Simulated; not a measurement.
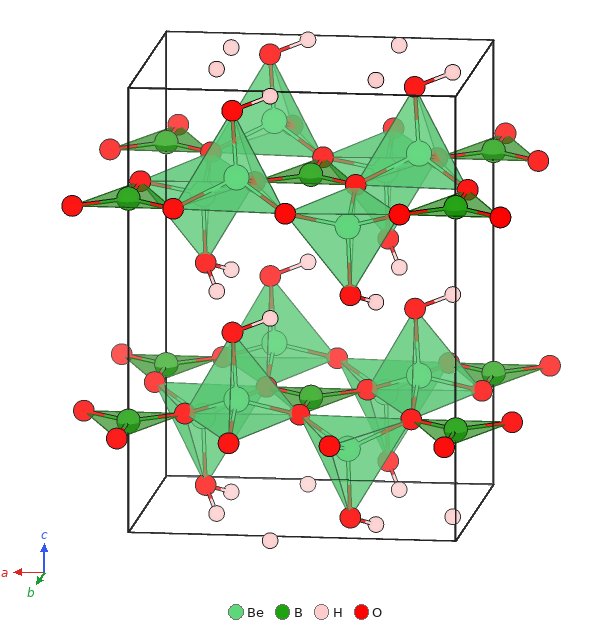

An orthographic polyhedral view of the structure, from a general direction. The wireframe shows the conventional unit cell. Some neighbours outside the box are added. Cell: a = 7.746 Å, b = 4.428 Å, c = 10.807 Å, α = 90.00°, β = 92.03°, γ = 90.00°.

State composition, symmetry and coordination.

The formula is Be2BH3O5. Its lattice is base-centred monoclinic, its space group Cc (No. 9). The cell holds 44 atoms (8 Be, 4 B, 12 H, 20 O), Z = 4. The polyhedra are BO3 triangles and BeO4 tetrahedra; they share corners. Each Be atom has four O in a tetrahedral arrangement at about 1.6 Å around it. About every B there are three O in a trigonal planar arrangement at about 1.4 Å. Around each H lies one O at about 1.0 Å. Coordination numbers (contacts within bonding distance): O 2 to 3 (mean 2.8). The contacts within bonding distance build Be2BH3O5 layers parallel to (001).

It goes back to a structure listed in the Materials Project. Earlier steps of the study may have refined or changed the cell and positions. It went into a calculation with the program.

The run behind this (22 atoms in its input) took 60 s (wall time) on one thread of Arm Neoverse V2. The command was `dft run input.yaml --threads 1 --pin off --max-ram 2560MiB --backend cpu --events-out ev --progress --plain --runs-dir out`. The host was shared with other jobs. The program was a development build.
